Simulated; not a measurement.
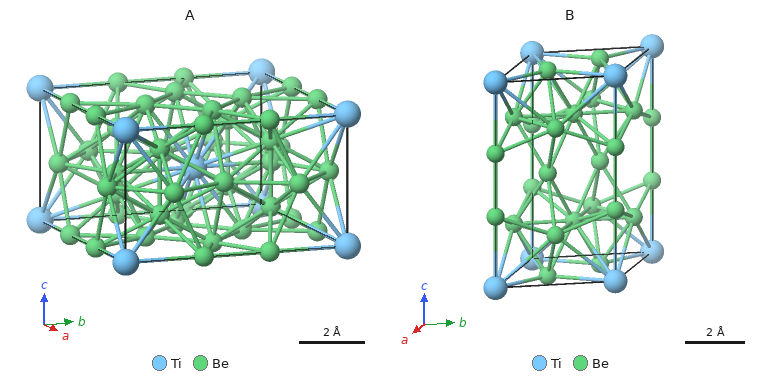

Two structures of TiBe12, each relaxed to rest (conventional cells in solid outline, small ones repeated, not to one scale). Method: DFT PBE, scalar-relativistic, plane waves, PAW, without spin polarisation.

**Name structures A and B.**

A: 26 atoms a cell on a body-centred tetragonal lattice, I4/mmm. B: 13 atoms a cell on a primitive hexagonal lattice, P6/mmm.

**Which polymorph is favoured?**

A is lower, by 86 meV/atom at this level of theory (energies at zero smearing). Volumes: A 8.6, B 8.7 Å³/atom.

Run times: of two timed runs behind this (PBE cell relaxation; inputs of 13 atoms), the shorter needed 75 s of wall time and the longer 2.4 min, on one thread of Arm Neoverse V1. The hosts were shared, and the program was a development build.
